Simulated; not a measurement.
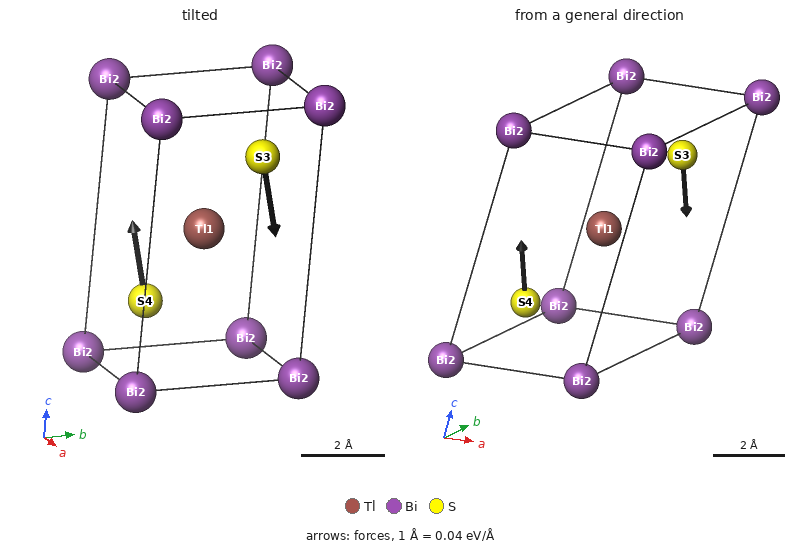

View slightly off an axis and from a general direction, drawn as a spheres-only model. One cell (the run's own, in a reduced setting) is outlined, and atoms on its boundary appear in each equivalent place. The arrows are the computed forces on the atoms.

System: TlBiS$_{2}$. The calculation used DFT LDA, scalar-relativistic, plane waves, PAW, with an energy cutoff of 420 eV, k-points about 0.20 Å⁻¹ apart, Gaussian smearing of 0.03 eV, no spin polarisation.

Do the forces show a relaxed structure?

Answer. No. The atoms still feel forces of up to about 0.068 eV/Å, above a usual threshold of 0.01 to 0.03 eV/Å.

Identify the atom with the maximum force.

Answer. S3 and S4, about 0.068 eV/Å.

Its origin is a measured structure from the Crystallography Open Database. Earlier steps of the study may have refined or changed the cell and positions. It was run through an electronic-structure code as a DFT input.

Run time: the LDA single point behind this (4 atoms in its input) took 23 s of wall time on one thread (processor not recorded). The command was `dft run input.yaml --threads 1 --pin off --max-ram 1228MiB --backend cpu --events-out ev --progress --plain --runs-dir out`. The program was a development build.
